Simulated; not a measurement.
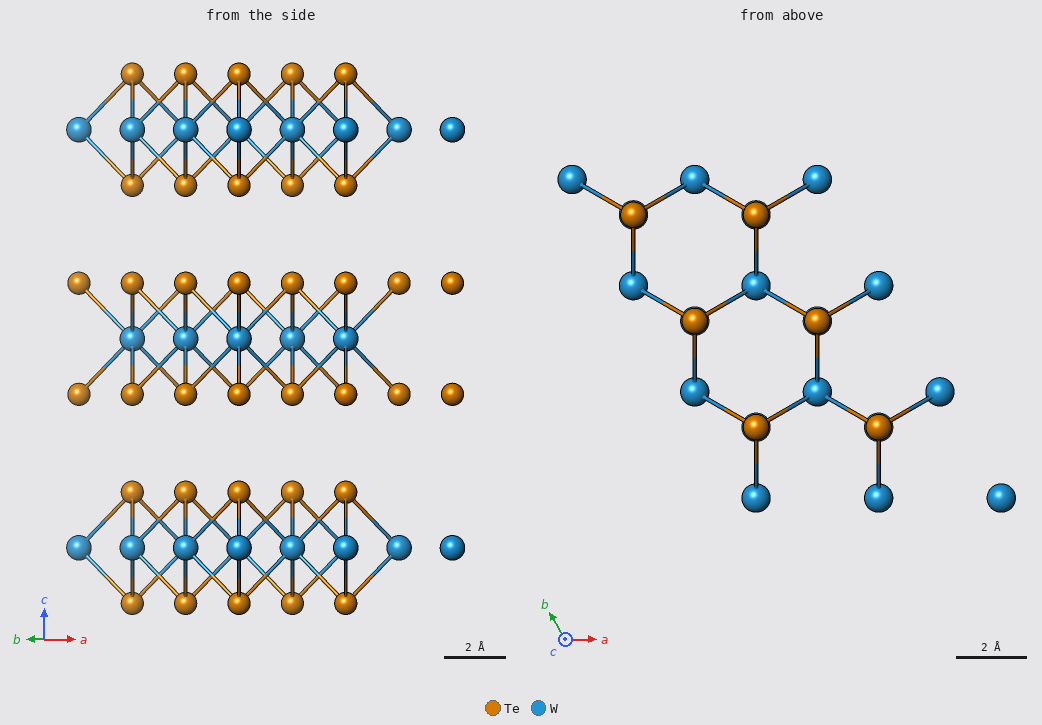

A ball-and-stick picture of a periodic slab, seen from the side and from above. The surface normal points up in side views; the vacuum is left out. 2×3 cells are drawn in the plane, with atoms at the edges repeated.

The cell holds 6 Te, 3 W.

**Are the two faces alike, and what ends them?**

The top face ends in Te, the bottom face in Te. The two faces are alike.

**Give the thickness from the bottom atom to the top atom.**

About 17 Å from the lowest to the highest atom.

**Give the sequence of planes from the top.**

Nine planes: Te / W / Te / Te / W / Te / Te / W / Te.

Origin of the cell: a structure based on an entry of the Materials Project. Cell shown after relaxation with the program, DFT PBE+D3(BJ), scalar-relativistic, plane waves, PAW.

The PBE+D3(BJ) cell relaxation behind this (9 atoms in its input) took 47 s on 2 threads of Intel Xeon Platinum 8488C (Sapphire Rapids), with a peak memory of 0.79 GiB. The host was shared, so the time is rough. The program was a development build.
